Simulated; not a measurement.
Consider Ge.

Input

```
crystal:
  lattice:
    - [1.4679416364, -2.5596219381, 0.0]
    - [1.4679416364, 2.5596219381, 0.0]
    - [0.0, 0.0, 4.6637015279]
  atoms:
    - { symbol: Ge, position: [0.33344663, 0.66655337, 0.25] }
    - { symbol: Ge, position: [0.66655337, 0.33344663, 0.75] }
hamiltonian:
  xc: pbe0
  pseudopotentials: { kind: paw }
kpoints:
  mp_grid: { grid: [6, 6, 4] }
scf:
  occupations: { method: fermi_dirac, width: 0.05 }
output:
  forces: true
  stress: true
  eigenvalues: true
  write_density: true
  write_potential: true
  elf: true
  volumetric_format: npy
```

Command:

```sh
dft run input.yaml --threads 2 --pin off --max-ram 5632MiB --backend cpu --events-out ev --progress --plain --runs-dir out
```

Below, planes, directions and counts refer to the conventional cell (a = 2.94 Å, b = 5.12 Å, c = 4.66 Å, α = 90.00°, β = 90.00°, γ = 90.00°).

Space group Cmcm; a cell that goes back to a database of computed crystals (as listed there, or changed since), not necessarily the ambient phase; computed pressure about 4 GPa in this cell.

Level of theory: Kohn-Sham DFT of a periodic cell, PBE0, built-in PAW.

What will maps of the valence pseudo-density and electron localisation function show?

Answer. Ge–Ge (2.94 Å): ρ is about 0.21 e/Å³ halfway; the ELF is about 0.40 at the midpoint.

Does the calculation give a band gap?

Answer. It is gapless in this calculation (a metal or semimetal).

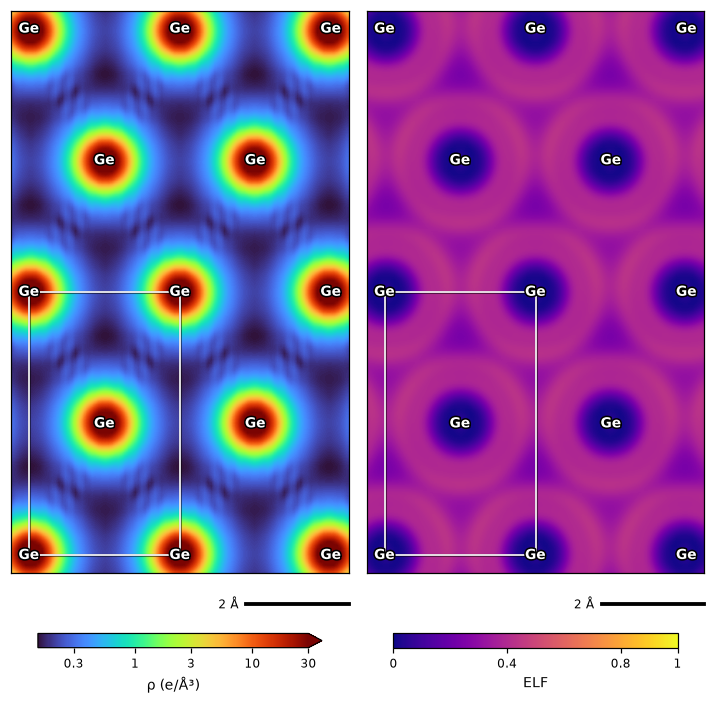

Computed valence pseudo-density and electron localisation function on the (001) plane of the conventional cell, in this order. 

In a PAW calculation such maps are meaningful between the atoms, not at the nuclei.

A run of the PBE0 single point behind this (2 atoms in its input) took 36 s (wall time) on 2 threads of Intel Xeon at 2.7 GHz, with a peak memory of 0.93 GiB. The host was shared, and the program was a development build.
